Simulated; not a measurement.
# ZnCdSe2: which structure is lowest, part 2 of 4

Aim: relax 3 candidate structures of ZnCdSe2 by the same steps and rank them by energy.

DFT PBE, scalar-relativistic, plane waves, PAW. The steps go on from the part before.

## Step 4: Candidate B: structure listed in a database for this formula (R3m, No. 160)

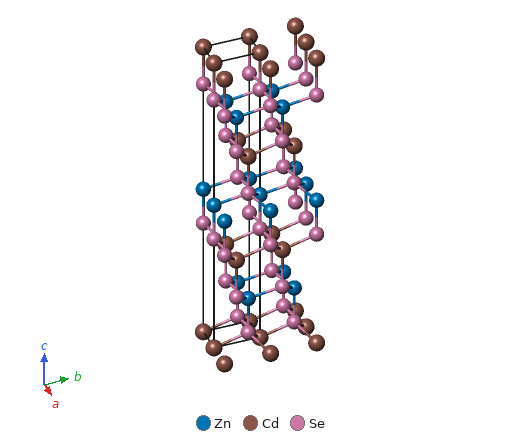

The start of candidate B, seen slightly off an axis (zinc blue, cadmium brown, selenium pink); 2×2×1 cells, with atoms on the faces drawn twice.

```cif
data_structure
_symmetry_space_group_name_H-M 'P 1'
_symmetry_Int_Tables_number 1
_cell_length_a 7.3344
_cell_length_b 7.3344
_cell_length_c 7.3344
_cell_angle_alpha 33.480
_cell_angle_beta 33.480
_cell_angle_gamma 33.480
_cell_volume 106.93
loop_
_atom_site_label
_atom_site_type_symbol
_atom_site_fract_x
_atom_site_fract_y
_atom_site_fract_z
_atom_site_occupancy
Zn1 Zn 0.49980 0.49980 0.49980 1
Cd1 Cd 0.00083 0.00083 0.00083 1
Se1 Se 0.13035 0.13035 0.13035 1
Se2 Se 0.61902 0.61902 0.61902 1
```

## Step 5: A first look at the start (candidate B)

Input file input.yaml:

```yaml
crystal:
  lattice:
    - [2.1124767937, 1.2196390455, 6.9168359716]
    - [-2.1124767937, 1.2196390455, 6.9168359716]
    - [0.0, -2.439278091, 6.9168359716]
  atoms:
    - { symbol: Zn, position: [0.499804, 0.499804, 0.499804] }
    - { symbol: Cd, position: [0.000828, 0.000828, 0.000828] }
    - { symbol: Se, position: [0.130346, 0.130346, 0.130346] }
    - { symbol: Se, position: [0.619022, 0.619022, 0.619022] }
basis:
  ecutwfc: 420
kpoints:
  mp_grid: { grid: [6, 6, 6] }
hamiltonian:
  xc: pbe
scf:
  occupations: { method: gaussian, width: 0.1 }
  lower_state_search: "off"
output:
  forces: true
  stress: true
  eigenvalues: true
```

Launch:

```bash
dft run input.yaml --threads 1 --pin off --max-ram 2560MiB --backend cpu --events-out ev --progress --plain --runs-dir out
```

Log (excerpt; [...] marks lines left out):

```text
[...]
SCF converged after 8 iterations
Free energy (F): -22514.229232 eV
[...]
E sigma→0 (E₀):  -22514.229232 eV
Entropy (-TS):   -0.000000 eV (-0.000 meV/atom)
Fermi energy:    6.861796 eV
[...]
--- Forces (eV/Å), atoms counted from 1 ---
  atom   1  Zn     0.00000000     0.00000000    -0.03141673
  atom   2  Cd     0.00000000     0.00000000     0.08354118
  atom   3  Se    -0.00000000    -0.00000000    -0.03916621
  atom   4  Se    -0.00000000    -0.00000000    -0.01296111
[...]
--- Stress (GPa, compression-positive) ---
       -0.292346       0.000000       0.000000
        0.000000      -0.292346      -0.000000
        0.000000       0.000000      -0.196384
  P = ⅓ Tr σ = -0.2604 GPa (-2.604 kbar)
--- Band table (eV; the first three rows and the last of 32) ---
[...]
```

It took 11 s on 1 thread of Arm Neoverse V2, shared host; peak memory 0.39 GiB.

From the probe: pressure -0.3 GPa, largest force 0.08 eV/Å, gap on this mesh 0.62 eV.

## Step 6: Full relaxation (candidate B)

input.yaml, as its differences from that of step 5:

```diff
@@ -17,4 +17,3 @@
 scf:
-  occupations: { method: gaussian, width: 0.1 }
-  lower_state_search: "off"
+  occupations: { method: gaussian, width: 0.02 }
 output:
@@ -23 +22,6 @@
   eigenvalues: true
+relax:
+  adjacent_minimum: "off"
+  f_tol: 0.01
+  max_steps: 80
+  cell: { stress_tol: 0.05 }
```

Launch:

```bash
dft run input.yaml --threads 1 --pin off --max-ram 2560MiB --backend cpu --events-out ev --progress --plain --runs-dir out
```

Log:

```text
Warning: RAYON_NUM_THREADS=1 ignored (pool sized by the plan → 1); use --threads N
basis.fft_grid_basis auto: the FFT boxes are laid along the combinations [[1, 0, -1], [0, 1, -1], [0, 0, 1]] of the cell's own vectors, 4.225, 4.225 and 7.334 Å long. The dense box has 30×30×50 points. Along the cell's own vectors, as sized, it would have 50×50×50, 2.78 times as many. Of the 6 symmetry operations that the crystal satisfies within crystal.symmetry.tolerance (time reversal apart; of a slab, those that keep its plane) the dense box along the cell's own vectors carries 6, and the one as laid loses 4 of those. basis.fft_grid_basis: typed keeps the cell's own vectors: state it where this run's energies or levels are differenced outside the engine with another run's, or held beside a run that keeps those vectors.
[... 10 set-up lines as earlier in the session ...]
Crystal: 4 atoms, lattice volume = 106.926 Å³
Basis set: ecut = 420 eV, 2105 PW (Γ), FFT grids on a1−a3, a2−a3, a3, exchange–correlation on 60×60×100 points (8 copies of the dense FFT grid, shifted against one another)
Bands: 39, of which v1, the nominal top of the filled ones, is band 32 counted from 1 (31 counted from 0)
Symmetry: 6 space group operations
Space group: R3m (ITA 160), of the structure as read, at distance tolerance 4.7e-5 Å
k-points: 32 of 216 (time reversal used)
[... 10 set-up lines as earlier in the session ...]
SCF iter   1: F=—  HF=-22514.228245 eV  |F-HF|=—  |Δ(HF+E_count)|=         —  Δρ=8.71e-4  dr2=1.55e-3  ethr=1.77e-3  ⟨swp⟩=6.3  Hψ=4822  notcnv=0
preconditioner: auto → Resta (q_TF=auto, 2.505 Å⁻¹)  ε∞=4.6  [insulator: Δε(μ)=0.611 eV  Ē_g=11.412 eV  σ=0.020 eV  W_gap=1.00  n_scr=28 (ndim 8)  ℏωp=21.5 eV  f_vac=0.177  D(μ)=0.00/eV (n_scr^D=0)  ε∞_Penn≈4.6]
SCF iter   2: F=—  HF=-22514.229093 eV  |F-HF|=—  |Δ(HF+E_count)|=   8.48e-4  Δρ=5.28e-4  dr2=4.98e-4  ethr=2.42e-6  ⟨swp⟩=2.1  Hψ=2241  notcnv=0  defer=39
SCF iter   3: F=—  HF=-22514.229192 eV  |F-HF|=—  |Δ(HF+E_count)|=   9.86e-5  Δρ=3.43e-4  dr2=7.90e-5  ethr=7.78e-7  ⟨swp⟩=2.0  Hψ=1886  notcnv=0  defer=39
SCF iter   4: F=—  HF=-22514.229210 eV  |F-HF|=—  |Δ(HF+E_count)|=   1.81e-5  Δρ=1.32e-4  dr2=2.19e-5  ethr=1.23e-7  ⟨swp⟩=2.0  Hψ=1553  notcnv=0  defer=39
SCF iter   5: F=—  HF=-22514.229220 eV  |F-HF|=—  |Δ(HF+E_count)|=   9.95e-6  Δρ=6.91e-5  dr2=7.33e-6  ethr=3.42e-8  ⟨swp⟩=2.0  Hψ=1509  notcnv=0  defer=39
SCF iter   6: F=—  HF=-22514.229230 eV  |F-HF|=—  |Δ(HF+E_count)|=   1.03e-5  Δρ=3.65e-5  dr2=1.53e-6  ethr=1.14e-8  ⟨swp⟩=2.0  Hψ=1752  notcnv=0  defer=39
SCF iter   7: F=—  HF=-22514.229232 eV  |F-HF|=—  |Δ(HF+E_count)|=   1.71e-6  Δρ=9.51e-6  dr2=1.20e-7  ethr=2.38e-9  ⟨swp⟩=2.0  Hψ=2177  notcnv=0  defer=39
SCF iter   8: F=-22514.229232 eV  HF=-22514.229232 eV  |F-HF|=4.54e-9  |Δ(HF+E_count)|=   1.82e-7  Δρ=2.88e-6  dr2=1.07e-8  ethr=1.56e-10  ⟨swp⟩=7.7  Hψ=5451  notcnv=0
SCF 1 converged in 8 iterations: F = -22514.229232 eV  dr2 = 1.07e-8
relax step   1: F+E_penalty+E_count = -22514.22923222 eV  Δ(F+E_penalty+E_count) = +0.000e0 eV  max|allowed force component| = 8.354e-2 eV/Å  Δτ_max = 0.0000 Å  P = -0.260 GPa  Ω = 106.926 Å³  (8 SCF iters, dr2 threshold 1.00e-7 eV, accepted)
Crystal: 4 atoms, lattice volume = 106.211 Å³
Basis set: ecut = 420 eV, 2093 PW (Γ), FFT grids on a1−a3, a2−a3, a3, exchange–correlation on 60×60×100 points (8 copies of the dense FFT grid, shifted against one another)
[... 2 set-up lines as earlier in the session ...]
iter 1 solved again at ethr=2.76e-6 eV; its pass at ethr=3.10e-3 eV (dr2=1.77e-3 eV) is discarded
SCF iter   1: F=—  HF=-22514.231319 eV  |F-HF|=—  |Δ(HF+E_count)|=         —  Δρ=1.35e-3  dr2=1.87e-3  ethr=2.76e-6  ⟨swp⟩=2.8  Hψ=5777  notcnv=0
preconditioner: auto → Resta (q_TF=auto, 2.507 Å⁻¹)  ε∞=4.6  [insulator: Δε(μ)=0.617 eV  Ē_g=11.435 eV  σ=0.020 eV  W_gap=1.00  n_scr=28 (ndim 8)  ℏωp=21.6 eV  f_vac=0.173  D(μ)=0.00/eV (n_scr^D=0)  ε∞_Penn≈4.6]
SCF iter   2: F=—  HF=-22514.230788 eV  |F-HF|=—  |Δ(HF+E_count)|=   5.31e-4  Δρ=5.77e-4  dr2=2.96e-4  ethr=2.76e-6  ⟨swp⟩=2.0  Hψ=1794  notcnv=0
SCF iter   3: F=—  HF=-22514.230706 eV  |F-HF|=—  |Δ(HF+E_count)|=   8.19e-5  Δρ=1.29e-4  dr2=2.73e-5  ethr=4.63e-7  ⟨swp⟩=2.0  Hψ=1758  notcnv=0
SCF iter   4: F=—  HF=-22514.230707 eV  |F-HF|=—  |Δ(HF+E_count)|=   1.26e-6  Δρ=5.17e-5  dr2=4.21e-6  ethr=4.27e-8  ⟨swp⟩=2.0  Hψ=2144  notcnv=0
SCF iter   5: F=—  HF=-22514.230706 eV  |F-HF|=—  |Δ(HF+E_count)|=   8.66e-7  Δρ=2.30e-5  dr2=6.41e-7  ethr=6.58e-9  ⟨swp⟩=2.0  Hψ=2141  notcnv=0
SCF iter   6: F=-22514.230706 eV  HF=-22514.230707 eV  |F-HF|=4.76e-7  |Δ(HF+E_count)|=   5.16e-7  Δρ=2.13e-5  dr2=3.20e-7  ethr=6.25e-10  ⟨swp⟩=5.2  Hψ=5192  notcnv=0
SCF 2 converged in 6 iterations: F = -22514.230706 eV  dr2 = 3.20e-7
relax step   2: F+E_penalty+E_count = -22514.23070630 eV  Δ(F+E_penalty+E_count) = -1.474e-3 eV  max|allowed force component| = 4.202e-2 eV/Å  Δτ_max = 0.0177 Å  P = +0.029 GPa  Ω = 106.211 Å³  energy of the carried Pulay correction = +1.823e-4 eV  (6 SCF iters, dr2 threshold 4.00e-7 eV, accepted)
Crystal: 4 atoms, lattice volume = 106.279 Å³
Basis set: ecut = 420 eV, 2081 PW (Γ), FFT grids on a1−a3, a2−a3, a3, exchange–correlation on 60×60×100 points (8 copies of the dense FFT grid, shifted against one another)
iter 1 solved again at ethr=1.05e-7 eV; its pass at ethr=3.10e-3 eV (dr2=6.73e-5 eV) is discarded
SCF iter   1: F=—  HF=-22514.230904 eV  |F-HF|=—  |Δ(HF+E_count)|=         —  Δρ=3.08e-4  dr2=6.81e-5  ethr=1.05e-7  ⟨swp⟩=2.0  Hψ=5664  notcnv=0
preconditioner: auto → Resta (q_TF=auto, 2.507 Å⁻¹)  ε∞=4.6  [insulator: Δε(μ)=0.610 eV  Ē_g=11.429 eV  σ=0.020 eV  W_gap=1.00  n_scr=28 (ndim 8)  ℏωp=21.6 eV  f_vac=0.173  D(μ)=0.00/eV (n_scr^D=0)  ε∞_Penn≈4.6]
SCF iter   2: F=—  HF=-22514.230887 eV  |F-HF|=—  |Δ(HF+E_count)|=   1.67e-5  Δρ=1.39e-4  dr2=1.32e-5  ethr=1.05e-7  ⟨swp⟩=2.0  Hψ=1744  notcnv=0
SCF iter   3: F=—  HF=-22514.230884 eV  |F-HF|=—  |Δ(HF+E_count)|=   3.25e-6  Δρ=2.14e-5  dr2=4.29e-7  ethr=2.06e-8  ⟨swp⟩=2.0  Hψ=2080  notcnv=0
SCF iter   4: F=-22514.230884 eV  HF=-22514.230884 eV  |F-HF|=6.91e-8  |Δ(HF+E_count)|=   2.94e-7  Δρ=8.89e-6  dr2=8.49e-8  ethr=1.72e-10  ⟨swp⟩=5.2  Hψ=5349  notcnv=0
SCF 3 converged in 4 iterations: F = -22514.230884 eV  dr2 = 8.49e-8
relax step   3: F+E_penalty+E_count = -22514.23088379 eV  Δ(F+E_penalty+E_count) = -1.775e-4 eV  max|allowed force component| = 7.776e-3 eV/Å  Δτ_max = 0.0037 Å  P = -0.009 GPa  Ω = 106.279 Å³  energy of the carried Pulay correction = +1.649e-4 eV  (4 SCF iters, dr2 threshold 1.10e-7 eV, accepted)
[... 1 set-up line as earlier in the session ...]
iter 1 solved again at ethr=9.74e-8 eV; its pass at ethr=3.10e-3 eV (dr2=6.23e-5 eV) is discarded
SCF iter   1: F=—  HF=-22514.230714 eV  |F-HF|=—  |Δ(HF+E_count)|=         —  Δρ=1.41e-5  dr2=1.11e-7  ethr=9.74e-8  ⟨swp⟩=3.0  Hψ=8036  notcnv=0
preconditioner: auto → Resta (q_TF=auto, 2.507 Å⁻¹)  ε∞=4.6  [insulator: Δε(μ)=0.611 eV  Ē_g=11.429 eV  σ=0.020 eV  W_gap=1.00  n_scr=28 (ndim 8)  ℏωp=21.6 eV  f_vac=0.173  D(μ)=0.00/eV (n_scr^D=0)  ε∞_Penn≈4.6]
SCF iter   2: F=—  HF=-22514.230714 eV  |F-HF|=—  |Δ(HF+E_count)|=   3.13e-7  Δρ=9.21e-6  dr2=5.39e-8  ethr=1.73e-10  ⟨swp⟩=2.0  Hψ=2244  notcnv=0
SCF iter   3: F=—  HF=-22514.230714 eV  |F-HF|=—  |Δ(HF+E_count)|=   1.98e-8  Δρ=2.71e-6  dr2=8.35e-9  ethr=8.42e-11  ⟨swp⟩=2.0  Hψ=1577  notcnv=0
SCF iter   4: F=—  HF=-22514.230714 eV  |F-HF|=—  |Δ(HF+E_count)|=   1.71e-9  Δρ=1.14e-6  dr2=2.46e-9  ethr=1.30e-11  ⟨swp⟩=2.9  Hψ=2113  notcnv=0
SCF iter   5: F=—  HF=-22514.230714 eV  |F-HF|=—  |Δ(HF+E_count)|=  9.82e-10  Δρ=7.53e-7  dr2=9.52e-10  ethr=3.84e-12  ⟨swp⟩=2.0  Hψ=1574  notcnv=0
SCF iter   6: F=—  HF=-22514.230714 eV  |F-HF|=—  |Δ(HF+E_count)|=  8.33e-10  Δρ=1.58e-7  dr2=7.04e-11  ethr=1.49e-12  ⟨swp⟩=2.0  Hψ=1768  notcnv=0
SCF iter   7: F=-22514.230714 eV  HF=-22514.230714 eV  |F-HF|=7.28e-12  |Δ(HF+E_count)|=  8.37e-11  Δρ=5.79e-8  dr2=3.91e-12  ethr=1.00e-12  ⟨swp⟩=4.0  Hψ=3996  notcnv=0
SCF 4 converged in 7 iterations: F = -22514.230714 eV  dr2 = 3.91e-12
relax step   4: F+E_penalty+E_count = -22514.23071378 eV  Δ(F+E_penalty+E_count) = +1.700e-4 eV  max|allowed force component| = 7.704e-3 eV/Å  Δτ_max = 0.0000 Å  P = -0.008 GPa  Ω = 106.279 Å³  stress off target by 1.42e-2 GPa  SCF on the basis re-selected at this cell (its energy is not comparable with the rows above)  (7 SCF iters)
basis re-selected at this cell: Δ(F+E_penalty+E_count) = +1.700e-4 eV, ΔP = +0.000 GPa vs the last step (what re-selecting the basis moved, of the pressure what is left beyond the Pulay correction that the steps carried, after the strain that the cell walked since its last selection, with what the two solves' SCF thresholds leave and, on support functions, any second-order correction that the steps lacked; it is no measure of the basis error at this ecutwfc). This SCF's stress stands 1.42e-2 GPa from its target on what of the cell is left free (relax.cell.stress_tol is 5.00e-2 GPa) and its largest allowed force component is 7.70e-3 eV/Å (relax.f_tol is 1.00e-2 eV/Å): within both
SCF converged after 7 iterations
Free energy (F): -22514.230714 eV
Harris-Foulkes:  -22514.230714 eV  (|F-HF|=7.28e-12)
Internal energy: -22514.230714 eV  (E = F + TS)
E sigma→0 (E₀):  -22514.230714 eV
Fermi energy:    6.952331 eV
--- Per-component energies (eV) ---
  E_band       = -1302.490833
  E_kinetic    = 871.959700
  E_local      = -10972.261369  (includes V_loc(G=0)·N_el)
  E_nonlocal   = -543.040876
  E_hartree    = 5155.419262
  E_xc         = -521.353285
  E_vxc        = -468.616944  (∫ρ·V_xc dr)
  E_paw        = -9735.125623  (= ΣΔE_a)
  E_vpaw       = -501.368408  (= ΣTr[D̂ρ^β])
  E_aug_tail   = -0.001514  (compensation charges beyond the density's cutoff)
  E_ewald      = -6769.827010
  E_smearing   = -0.000000  (= −TS)
  E_closure    = 0.000000  (closes the sum)
  Σ components = -22514.230714   (vs F -22514.230714, Δ=0.00e0)
--- Forces (eV/Å), atoms counted from 1 ---
  atom   1  Zn     0.00000000    -0.00000000    -0.00153452
  atom   2  Cd     0.00000000    -0.00000000    -0.00245734
  atom   3  Se    -0.00000000     0.00000000    -0.00371173
  atom   4  Se    -0.00000000     0.00000000     0.00770373
  max |Σ_I F_I| component: 1.38e-7 eV/Å
--- Stress (GPa, compression-positive) ---
       -0.014173       0.000000       0.000000
        0.000000      -0.014173      -0.000000
        0.000000      -0.000000       0.003937
  P = ⅓ Tr σ = -0.0081 GPa (-0.081 kbar)
--- Band table (eV; the first three rows and the last of 32) ---
  k-point 0: bands = ["-94.9660", "-56.0369", "-56.0369", "-56.0311", "-40.2179", "-40.2179", "-40.2107", "-40.2103", "-40.2103", "-39.9719", "-39.9642", "-39.9642", "-39.9476", "-39.9476", "-6.0844", "-5.5281", "-1.1892", "-1.1892", "-1.0040", "-0.8929", "-0.8929", "0.2641", "0.2641", "0.4615", "0.4967", "0.4967", "2.0117", "5.7590", "5.7590", "6.4837", "6.6468", "6.6468", "7.2574", "9.0550", "12.3579", "12.3579", "12.3592", "13.1725", "13.1725"]
  k-point 1: bands = ["-94.9660", "-56.0370", "-56.0369", "-56.0311", "-40.2179", "-40.2179", "-40.2106", "-40.2103", "-40.2103", "-39.9719", "-39.9642", "-39.9642", "-39.9476", "-39.9476", "-5.9723", "-5.4854", "-1.1560", "-1.1422", "-0.9832", "-0.8962", "-0.8889", "0.2770", "0.2899", "0.4575", "0.4967", "0.5036", "2.2043", "4.6632", "5.2019", "5.5405", "6.2640", "6.3249", "8.6931", "10.0113", "11.8244", "12.3935", "12.9210", "12.9420", "13.7378"]
  k-point 2: bands = ["-94.9660", "-56.0371", "-56.0369", "-56.0311", "-40.2179", "-40.2178", "-40.2106", "-40.2103", "-40.2103", "-39.9719", "-39.9642", "-39.9642", "-39.9476", "-39.9476", "-5.7121", "-5.4213", "-1.1004", "-1.0614", "-0.9328", "-0.8662", "-0.8445", "0.3214", "0.3375", "0.4545", "0.5036", "0.5488", "2.4105", "3.4889", "3.9570", "5.1667", "5.4859", "5.7616", "9.7976", "10.4897", "11.4478", "12.4333", "13.3316", "13.8928", "14.4909"]
  k-point 31: bands = ["-94.9660", "-56.0369", "-56.0369", "-56.0311", "-40.2179", "-40.2179", "-40.2107", "-40.2103", "-40.2103", "-39.9719", "-39.9642", "-39.9642", "-39.9476", "-39.9476", "-5.9381", "-5.6941", "-1.1880", "-1.1880", "-1.0945", "-0.8911", "-0.8911", "0.2597", "0.2597", "0.2968", "0.4949", "0.4949", "3.6749", "3.8817", "5.9386", "5.9386", "6.4055", "6.4055", "8.6041", "9.3654", "11.9584", "12.6573", "12.6573", "13.4371", "13.4371"]
--- Relaxed structure (3 steps of the walk, 3 accepted, 1 SCFs on fresh bases) ---
  F+E_penalty+E_count = -22514.23071378 eV   max|allowed force component| = 7.704e-3 eV/Å   (the final SCF, on the basis selected at the relaxed cell)
  cell:  # Å, volume = 106.2791 Å³
    - [2.1047291094566116, 1.2151659179160152, 6.925721631899823]
    - [-2.1047291094566116, 1.2151659179160152, 6.925721631899823]
    - [6.621558980754124e-19, -2.430331835832032, 6.925721631899823]
  atoms:
    - { symbol: Zn, position: [0.4996291151033508, 0.4996291151033508, 0.49962911510335084] }
    - { symbol: Cd, position: [0.0015772936419542996, 0.0015772936419542996, 0.0015772936419542992] }
    - { symbol: Se, position: [0.1301273469442258, 0.1301273469442258, 0.13012734694422584] }
    - { symbol: Se, position: [0.618666244310469, 0.618666244310469, 0.6186662443104691] }
```

Wall time 50 s (1 thread of Arm Neoverse V2, shared host); peak memory 0.42 GiB.

Step by step:

| step | energy from step 1 (eV/cell) | largest force component (eV/Å) | pressure (GPa) | volume (Å³) |
| --- | --- | --- | --- | --- |
| 1 | 0.0000 | 0.0835 | -0.26 | 106.93 |
| 2 | -0.0015 | 0.0420 | 0.03 | 106.21 |
| 3 | -0.0017 | 0.0078 | -0.01 | 106.28 |
| 4 | -0.0015 | 0.0077 | -0.01 | 106.28 |

Step 1 is the start. Step 4 repeats the geometry before it on a plane-wave basis chosen anew for that cell, so its energy need not be comparable with the rows above.

Lengths and angles in the start's conventional setting:

|  | before | after | change |
| --- | --- | --- | --- |
| a (Å) | 4.225 | 4.209 | -0.4 % |
| b (Å) | 4.225 | 4.209 | -0.4 % |
| c (Å) | 20.751 | 20.777 | +0.1 % |
| volume (Å³/atom) | 26.73 | 26.57 | -0.6 % |
| shortest distance (Å) | 2.474 | 2.473 | 0.0 % |
| space group (0.01 Å) | R3m | R3m | same |

Forces and stress were held to the start's 6 operations: a distortion of lower symmetry was not tested.

[end of part 2 of 4]
